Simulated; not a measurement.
## Geometry relaxation of Si54C (part 4 of 4)

The same run, continued: Si54C (defect cell, 55 atoms in the cell); DFT PBE, scalar-relativistic, plane waves, PAW, no spin polarisation; cutoff 420 eV, 2×2×2 k-mesh, Gaussian smearing of 0.01 eV. The structure derives from an entry of the Crystallography Open Database.

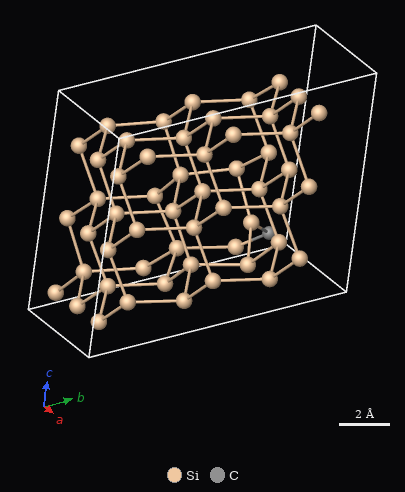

The geometry at step 15 of the log (ball-and-stick view of the cell of the calculation, seen slightly off an axis).

### Trajectory as extended XYZ, continued
```
55
Lattice="0.0000 -8.2045 -8.2045 -8.2045 -8.2045 0.0000 -8.2045 0.0000 -8.2045" Properties=species:S:1:pos:R:3:forces:R:3 step=12 energy=-34580.48173
Si   -6.8212   -6.8334   -6.8556   -0.0323  -0.0175   0.0189
Si   -4.0876   -4.1138   -6.7745    0.0203  -0.0187   0.0140
Si   -9.5775   -9.5828   -6.8555    0.0182   0.0338   0.0049
Si   -4.1352   -6.8448   -4.0245   -0.0243   0.0069   0.0096
Si   -1.3550   -4.0653   -4.0262    0.0097   0.0130   0.0110
Si   -6.7256   -9.6825   -4.2341   -0.0858   0.0691  -0.0884
Si   -9.5765   -6.8328   -9.5443    0.0150  -0.0032  -0.0031
Si   -6.8240   -4.1088   -9.5253   -0.0217   0.0124  -0.0176
Si  -12.3021   -9.5829   -9.5275   -0.0109   0.0101  -0.0242
Si   -6.8394   -4.1548   -4.0347    0.0157  -0.0149  -0.0156
Si   -4.0509   -1.3585   -4.0412    0.0323  -0.0447   0.0167
Si   -9.6876   -6.7348   -4.3460    0.0395  -0.0017  -0.0047
Si   -4.0959   -4.0873   -1.3644   -0.0615  -0.0448   0.0974
Si   -1.2385   -1.2335   -1.0959    0.0565   0.0766  -0.0817
Si   -6.9680   -6.9590   -1.0988   -0.1097  -0.0498  -0.0997
Si   -9.6004   -4.0788   -6.8222    0.0304   0.0202  -0.0566
Si   -6.7962   -1.4084   -6.7108   -0.0199  -0.0014  -0.0433
Si  -12.3427   -6.8051   -6.8380   -0.0122  -0.0034  -0.0391
Si   -6.8199   -9.5860   -9.5466   -0.0088   0.0043   0.0143
Si   -4.0613   -6.8683   -9.5271    0.0258  -0.0079  -0.0038
Si   -9.5384  -12.3453   -9.5269   -0.0010  -0.0157  -0.0065
Si   -4.1086   -9.5987   -6.7787    0.0353   0.0298  -0.0217
Si   -1.3807   -6.8194   -6.7110    0.0009  -0.0030  -0.0297
Si   -6.8043  -12.2957   -6.7834   -0.0364  -0.0224  -0.0091
Si   -9.5666   -9.5891  -12.2482   -0.0144   0.0150   0.0131
Si   -6.8208   -6.8416  -12.2500   -0.0184   0.0053   0.0102
Si  -12.2773  -12.3372  -12.2315   -0.0095   0.0103   0.0182
Si   -8.1978   -8.2095   -8.2013   -0.0007  -0.0034  -0.0194
Si   -5.4234   -5.4699   -8.1864    0.0016   0.0230  -0.0143
Si  -10.9388  -10.9804   -8.1882   -0.0170  -0.0198  -0.0141
Si   -5.4373   -8.1738   -5.4851   -0.0203  -0.0513   0.0287
Si   -2.7456   -5.4548   -5.3559   -0.0251   0.0176   0.0147
Si   -8.2332  -10.9690   -5.4909    0.0630   0.0244   0.0494
Si  -10.9434   -8.2145  -10.8965    0.0047  -0.0179   0.0052
Si   -8.1935   -5.4660  -10.8961    0.0153   0.0086   0.0024
Si  -13.6643  -10.9498  -10.8927    0.0376  -0.0435   0.0380
Si   -8.1744   -5.4136   -5.5367    0.0067  -0.0020   0.0207
Si   -5.4290   -2.7754   -5.3557   -0.0234   0.0242  -0.0032
Si  -11.0111   -8.2268   -5.5531    0.0367  -0.0469   0.0483
Si   -5.5719   -5.5801   -2.6207   -0.0478  -0.0193  -0.0184
Si   -2.6139   -2.6225   -2.6253    0.0259   0.1089  -0.0705
Si   -8.2395   -8.1952   -3.3716    0.0064   0.0059   0.3279
Si  -10.9500   -5.4564   -8.1948   -0.0055   0.0156   0.0288
Si   -8.1513   -2.7673   -8.1049   -0.0070   0.0652   0.0749
Si  -13.6508   -8.2592   -8.1131   -0.0395  -0.0007   0.0942
Si   -8.1958  -10.9640  -10.8946    0.0003   0.0182   0.0068
Si   -5.4438   -8.2097  -10.8951   -0.0182   0.0037  -0.0031
Si  -10.8788  -13.7326  -10.8985   -0.0885   0.0754   0.0034
Si   -5.4556  -10.9459   -8.1725    0.0231  -0.0149  -0.0201
Si   -2.7627   -8.1921   -8.0640    0.0043   0.0338   0.0699
Si   -8.2130  -13.6400   -8.0630   -0.0340  -0.0410   0.0511
Si  -10.9438  -10.9490  -13.6084    0.0150  -0.0013  -0.0148
Si   -8.1953   -8.2160  -13.5964    0.0287  -0.0032  -0.0644
Si  -13.6657  -13.6690  -13.6113    0.0004  -0.0143  -0.0107
C    -0.1779    0.1813   -1.6060    0.2245  -0.2026  -0.2946
55
Lattice="0.0000 -8.2045 -8.2045 -8.2045 -8.2045 0.0000 -8.2045 0.0000 -8.2045" Properties=species:S:1:pos:R:3:forces:R:3 step=15 energy=-34580.52429
Si   -6.8287   -6.8314   -6.8546    0.0057   0.0038  -0.0052
Si   -4.0969   -4.1064   -6.7724   -0.0130   0.0038   0.0026
Si   -9.5753   -9.5810   -6.8549   -0.0052  -0.0050  -0.0065
Si   -4.1476   -6.8482   -4.0258   -0.0006  -0.0078  -0.0210
Si   -1.3557   -4.0587   -4.0266   -0.0079   0.0113  -0.0116
Si   -6.7207   -9.6925   -4.2897    0.0357  -0.0202  -0.0005
Si   -9.5805   -6.8283   -9.5442   -0.0021   0.0024   0.0094
Si   -6.8408   -4.0868   -9.5228   -0.0004  -0.0067  -0.0192
Si  -12.3206   -9.5687   -9.5234    0.0014   0.0035  -0.0163
Si   -6.8417   -4.1490   -4.0308   -0.0041  -0.0163  -0.0012
Si   -4.0520   -1.3619   -4.0304   -0.0016   0.0121  -0.0085
Si   -9.6724   -6.7332   -4.2995   -0.0103   0.0132  -0.0142
Si   -4.1052   -4.1043   -1.3556    0.0504   0.0296   0.0393
Si   -1.2281   -1.2339   -1.1040   -0.0353  -0.0110  -0.0275
Si   -6.9593   -6.9692   -1.1065   -0.0129   0.0267   0.0312
Si   -9.5942   -4.0834   -6.8126   -0.0234  -0.0195   0.0068
Si   -6.8041   -1.3995   -6.7103   -0.0051   0.0114  -0.0020
Si  -12.3218   -6.8149   -6.8098    0.0281   0.0164   0.0038
Si   -6.8225   -9.5861   -9.5434    0.0007   0.0051   0.0122
Si   -4.0721   -6.8540   -9.5251   -0.0135  -0.0016  -0.0098
Si   -9.5539  -12.3357   -9.5246    0.0005   0.0123  -0.0190
Si   -4.0875   -9.5940   -6.8045   -0.0087  -0.0378   0.0092
Si   -1.3912   -6.8120   -6.7089   -0.0255   0.0166   0.0316
Si   -6.8162  -12.3246   -6.8075    0.0686   0.0322   0.0284
Si   -9.5728   -9.5786  -12.2451   -0.0023  -0.0096  -0.0077
Si   -6.8287   -6.8356  -12.2453    0.0066   0.0037  -0.0006
Si  -12.2970  -12.3163  -12.2396   -0.0050   0.0078  -0.0013
Si   -8.2016   -8.2065   -8.2033    0.0001  -0.0021  -0.0131
Si   -5.4393   -5.4536   -8.1882   -0.0042  -0.0041   0.0230
Si  -10.9541  -10.9697   -8.1882    0.0039   0.0124   0.0246
Si   -5.4271   -8.1813   -5.5108    0.0293   0.0341   0.0034
Si   -2.7615   -5.4441   -5.3489    0.0404  -0.0310  -0.0132
Si   -8.2275  -10.9868   -5.5134   -0.0450  -0.0172   0.0088
Si  -10.9530   -8.2104  -10.8920    0.0130   0.0073  -0.0023
Si   -8.1979   -5.4559  -10.8914   -0.0030  -0.0141  -0.0056
Si  -13.6821  -10.9314  -10.8952    0.0038  -0.0024  -0.0122
Si   -8.1771   -5.4197   -5.5202    0.0202   0.0008   0.0089
Si   -5.4375   -2.7647   -5.3535    0.0029  -0.0019  -0.0011
Si  -10.9840   -8.2321   -5.5180   -0.0073  -0.0143   0.0026
Si   -5.5823   -5.5863   -2.6206   -0.0144   0.0066  -0.0533
Si   -2.6163   -2.6192   -2.6224    0.0045  -0.0152   0.0069
Si   -8.1898   -8.2055   -3.3859   -0.0410   0.0202  -0.0804
Si  -10.9489   -5.4593   -8.1795   -0.0092   0.0024  -0.0043
Si   -8.1672   -2.7574   -8.0895    0.0328  -0.0071   0.0427
Si  -13.6474   -8.2417   -8.0878    0.0029  -0.0236   0.0374
Si   -8.2031  -10.9586  -10.8918    0.0028   0.0094  -0.0078
Si   -5.4491   -8.2059  -10.8922   -0.0048  -0.0011  -0.0055
Si  -10.9089  -13.7029  -10.8973   -0.0142   0.0077  -0.0181
Si   -5.4570  -10.9522   -8.1736   -0.0054  -0.0062  -0.0142
Si   -2.7509   -8.1777   -8.0813   -0.0083   0.0224   0.0200
Si   -8.2309  -13.6580   -8.0833   -0.0173  -0.0094   0.0101
Si  -10.9407  -10.9433  -13.6124    0.0079   0.0068  -0.0014
Si   -8.2002   -8.2074  -13.5992    0.0038  -0.0065   0.0013
Si  -13.6691  -13.6725  -13.6132   -0.0096  -0.0079  -0.0014
C    -0.0123    0.0221   -1.6311   -0.0050  -0.0421   0.0417
55
Lattice="0.0000 -8.2045 -8.2045 -8.2045 -8.2045 0.0000 -8.2045 0.0000 -8.2045" Properties=species:S:1:pos:R:3:forces:R:3 step=17 energy=-34580.52699
Si   -6.8265   -6.8325   -6.8560   -0.0001  -0.0007   0.0034
Si   -4.0983   -4.1052   -6.7712    0.0037  -0.0012  -0.0019
Si   -9.5756   -9.5815   -6.8557    0.0012   0.0011   0.0007
Si   -4.1441   -6.8477   -4.0289   -0.0053   0.0037   0.0043
Si   -1.3567   -4.0586   -4.0279    0.0049  -0.0065  -0.0001
Si   -6.7194   -9.6888   -4.2965   -0.0032   0.0052   0.0061
Si   -9.5793   -6.8288   -9.5433   -0.0001   0.0019  -0.0025
Si   -6.8428   -4.0850   -9.5255    0.0030  -0.0014   0.0011
Si  -12.3234   -9.5646   -9.5253    0.0018  -0.0004   0.0005
Si   -6.8417   -4.1502   -4.0300    0.0027  -0.0004   0.0037
Si   -4.0527   -1.3625   -4.0294   -0.0010   0.0005   0.0047
Si   -9.6778   -6.7292   -4.2991   -0.0063   0.0036  -0.0040
Si   -4.0974   -4.1031   -1.3520   -0.0205  -0.0176  -0.0150
Si   -1.2329   -1.2393   -1.1033    0.0110   0.0083  -0.0030
Si   -6.9658   -6.9702   -1.1027    0.0021  -0.0105  -0.0078
Si   -9.5931   -4.0894   -6.8083    0.0020  -0.0045   0.0022
Si   -6.8047   -1.3984   -6.7083    0.0026  -0.0008   0.0011
Si  -12.3173   -6.8151   -6.8071   -0.0032   0.0023  -0.0022
Si   -6.8219   -9.5858   -9.5432    0.0001  -0.0011  -0.0025
Si   -4.0757   -6.8517   -9.5257    0.0001   0.0032   0.0012
Si   -9.5564  -12.3319   -9.5255   -0.0029   0.0031   0.0014
Si   -4.0849   -9.5986   -6.8061   -0.0052   0.0056   0.0022
Si   -1.3920   -6.8110   -6.7066    0.0034  -0.0023  -0.0065
Si   -6.8090  -12.3217   -6.8049   -0.0041  -0.0045  -0.0043
Si   -9.5724   -9.5792  -12.2459   -0.0011   0.0001  -0.0005
Si   -6.8283   -6.8352  -12.2460   -0.0025  -0.0006   0.0012
Si  -12.3009  -12.3109  -12.2408    0.0021  -0.0017   0.0003
Si   -8.2007   -8.2073   -8.2040   -0.0007  -0.0007   0.0026
Si   -5.4417   -5.4510   -8.1869    0.0005   0.0040  -0.0093
Si  -10.9574  -10.9657   -8.1871   -0.0031  -0.0033  -0.0066
Si   -5.4200   -8.1790   -5.5144    0.0081  -0.0025  -0.0048
Si   -2.7579   -5.4451   -5.3513   -0.0092   0.0049   0.0048
Si   -8.2298  -10.9880   -5.5137    0.0032  -0.0031  -0.0044
Si  -10.9508   -8.2092  -10.8928   -0.0044  -0.0006   0.0012
Si   -8.1988   -5.4571  -10.8928    0.0008   0.0028   0.0003
Si  -13.6857  -10.9265  -10.8980   -0.0049   0.0032   0.0057
Si   -8.1732   -5.4237   -5.5173   -0.0006  -0.0015   0.0010
Si   -5.4383   -2.7646   -5.3521   -0.0028  -0.0026   0.0000
Si  -10.9836   -8.2351   -5.5159    0.0065   0.0025   0.0003
Si   -5.5824   -5.5876   -2.6235    0.0100   0.0060   0.0135
Si   -2.6160   -2.6218   -2.6222    0.0008   0.0075   0.0031
Si   -8.1979   -8.2070   -3.3919    0.0018  -0.0015   0.0199
Si  -10.9467   -5.4612   -8.1778    0.0015   0.0003   0.0028
Si   -8.1665   -2.7600   -8.0832   -0.0026   0.0060  -0.0026
Si  -13.6479   -8.2404   -8.0828   -0.0072   0.0031  -0.0039
Si   -8.2026  -10.9573  -10.8927    0.0019  -0.0059   0.0011
Si   -5.4502   -8.2056  -10.8929    0.0032   0.0005   0.0015
Si  -10.9153  -13.6969  -10.8991    0.0004  -0.0004   0.0068
Si   -5.4550  -10.9527   -8.1766    0.0018   0.0024   0.0005
Si   -2.7525   -8.1747   -8.0809   -0.0018  -0.0005  -0.0019
Si   -8.2331  -13.6541   -8.0802    0.0004   0.0022  -0.0003
Si  -10.9385  -10.9445  -13.6128    0.0012  -0.0011   0.0001
Si   -8.2005   -8.2071  -13.5984    0.0027  -0.0010  -0.0012
Si  -13.6674  -13.6734  -13.6125    0.0023  -0.0017  -0.0017
C    -0.0023    0.0029   -1.6331    0.0053  -0.0037  -0.0124
```

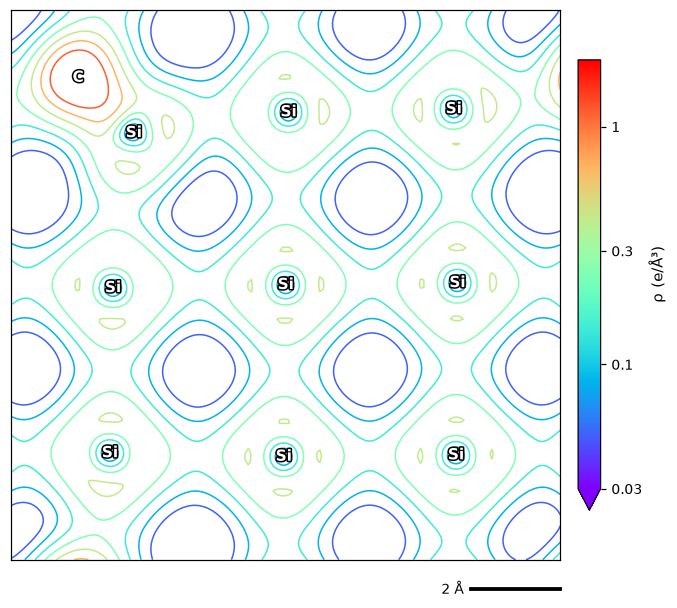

Valence charge density (pseudo) on the (011) plane of the calculation cell. Si–C (1.76 Å): the density is about 1 e/Å³ at the midpoint. Away from the nuclei the density in this plane falls to 0.02 e/Å³ at its lowest. Core electrons are frozen (PAW), so the fields are smoothed inside the atomic spheres.

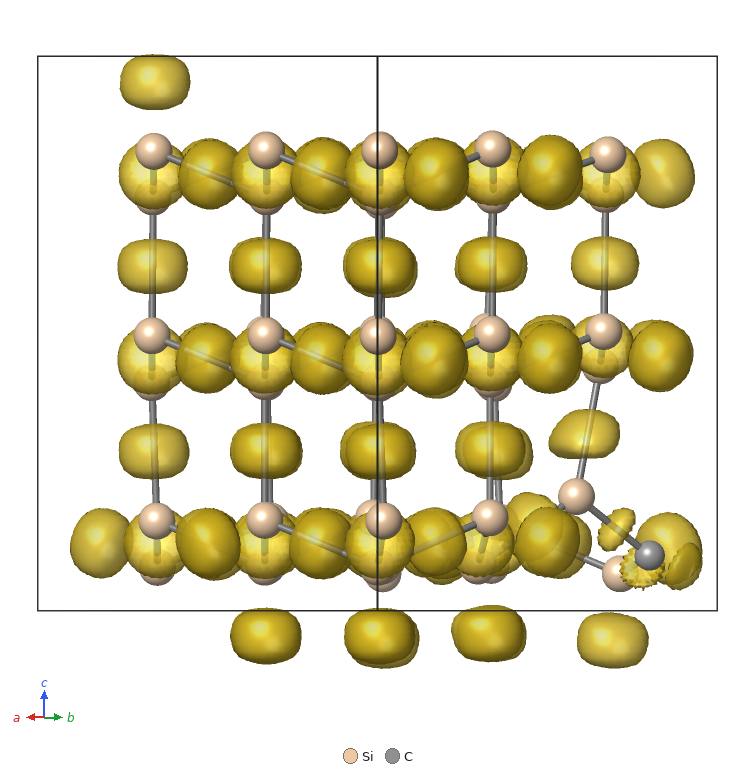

Isosurface of the electron localisation function at 0.85 (yellow), seen along [110]. Only the valence region is drawn (cores and ρ < 0.01 e/Å³ removed). Sticks mark near contacts. The outline is the calculation cell. The ELF exceeds this value in three regions between bonded C–Si atoms (shared pairs) and 106 regions between bonded Si–Si atoms (shared pairs), counted in one cell of 55 atoms. Along the contacts the grid gives the following. Si–C (1.76 Å): the ELF peaks at about 0.90 between the atoms (a shared electron pair).

Timing: a run of the PBE relaxation behind this (55 atoms in its input) needed 12 min of wall time on 4 threads of Intel Xeon at 2.7 GHz, with a peak memory of 4.8 GiB. Command: `dft run input.yaml --threads 4 --pin off --max-ram 10240MiB --backend cpu --events-out ev --progress --plain --runs-dir out`. The host was shared, so the time is rough. The program was a development build.
